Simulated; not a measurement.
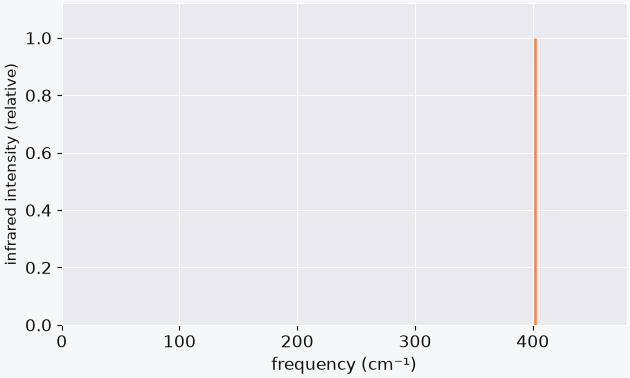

Caption: Infrared spectrum of the zone-centre phonons for Li₂S, space group Fm-3m (No. 225). The spectrum is scaled to its strongest line. These are zero-field (TO) frequencies; inactive modes don't show.

The strongest infrared line is at 401.5 cm⁻¹, the only infrared-active level.

How it was computed, with an electronic-structure code: infrared-active and silent optical phonons at the zone centre of an insulator with atoms at rest in the given cell, intensity summed over the level, zero macroscopic field, imaginary frequencies are negative, field response on a mesh refined by the program; PAW. Level: PBE, no spin polarisation.

wave cutoff 420 eV; k mesh 8×8×8; occupations fixed; pressure 7 GPa.

Structure:
```cif
data_structure
_symmetry_space_group_name_H-M 'P 1'
_symmetry_Int_Tables_number 1
_cell_length_a 3.8594
_cell_length_b 3.8594
_cell_length_c 3.8594
_cell_angle_alpha 60.000
_cell_angle_beta 60.000
_cell_angle_gamma 60.000
_cell_volume 40.65
loop_
_atom_site_label
_atom_site_type_symbol
_atom_site_fract_x
_atom_site_fract_y
_atom_site_fract_z
_atom_site_occupancy
Li1 Li 0.25000 0.25000 0.25000 1
Li2 Li 0.75000 0.75000 0.75000 1
S1 S 0.00000 0.00000 0.00000 1
```

Time and hardware: the PBE phonon run behind this needed 56 s of wall time on one thread (processor not recorded). Command: `dft run input.yaml --threads 1 --pin off --max-ram 1228MiB --backend cpu --events-out ev --progress --plain --runs-dir out`. The program was a development build.
